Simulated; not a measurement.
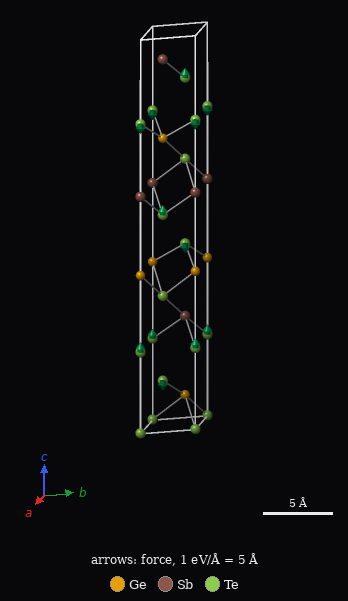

Starting geometry of a crystal of GeSbTe$_{3}$ (set up in R3m) with the computed forces as green arrows. A ball-and-stick model of the conventional cell (3 times the calculation's cell), seen slightly off an axis. Lengths and directions refer to the drawn axes.

All numbers below come from DFT PBE, scalar-relativistic, plane waves, PAW. Settings: plane-wave cutoff 420 eV; k-point mesh 12 × 12 × 12; occupations gaussian; smearing width 0.1 eV; no spin polarisation; cell and atoms relaxed; force threshold 0.005 eV/Å; at most 80 steps.

What follows when this structure is relaxed?

It isn't relaxed: the largest force vector, on Te atoms, is 0.15 eV/Å. The atoms end up moving mostly along the starting forces (cosine between the two patterns 0.88). A Te atom moves most relative to the cell: 0.16 Å along +c. By element the largest moves are Te 0.16 Å, Sb 0.07 Å, Ge 0.06 Å. The drawn cell changes as follows: a = b 4.207 → 4.155 Å (−1.2 %), c 29.614 → 31.202 Å (+5.4 %); the volume changes by +2.8 %. Among the contacts that change: Te–Te 3.555 → 3.872 Å, Ge–Te 2.859 → 2.833 Å, Ge–Te 3.140 → 3.161 Å, Sb–Te 3.037 → 3.017 Å. The space group stays R3m (No. 160). Over 5 accepted moves (6 points after the start) the energy falls by 7.3 meV per atom. The largest force component goes from 0.15 to 0.0037 eV/Å. The pressure goes from 0.17 to −0.01 GPa. At 1 point the geometry stayed and the basis and grid were re-selected for the new cell (energy shift of 0.1 meV per atom at most each time). Cost: 7.3 min on 2 threads of Intel(R) Xeon(R) Platinum 8488C (Sapphire Rapids), on a shared host, peak memory 1.2 GiB.
